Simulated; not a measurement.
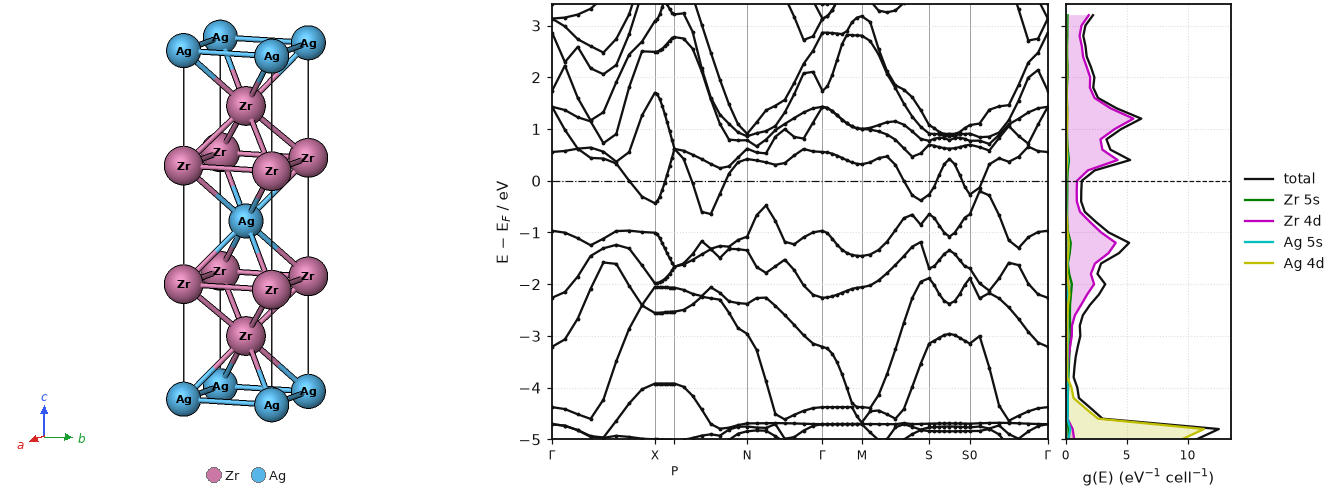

Band structure and density of states, beside the structure. Energies are counted from the Fermi level. The path runs straight from each named point to the next. The partial curves are projected on atomic shells.

The material is Zr$_{2}$Ag, space group I4/mmm, 3 atoms in the cell.

Computed with an electronic-structure code: DFT, PBE, all-electron LAPW, scalar-relativistic, no spin polarisation, 12×12×16 k mesh.

Metal, semiconductor or insulator?

Answer. A metal: 1 band crosses the Fermi level along this path.

What is the density of states at the Fermi level?

Answer. The density of states at the Fermi level isn't well fixed here: it changes fast, and within 0.3 eV it runs from 1.3 to 3.8 per eV and cell.

Which levels at Γ lie nearest to the Fermi level?

Answer. At Γ the nearest levels lie 0.97 eV below and 0.56 eV above the Fermi level.

The atoms aren't at rest in this cell (largest force 1.3 eV/Å), so the relaxed material can differ.

Timing: the run behind this (3 atoms in its input) took 7 min of wall time on one thread (processor not recorded). The program was a development build.
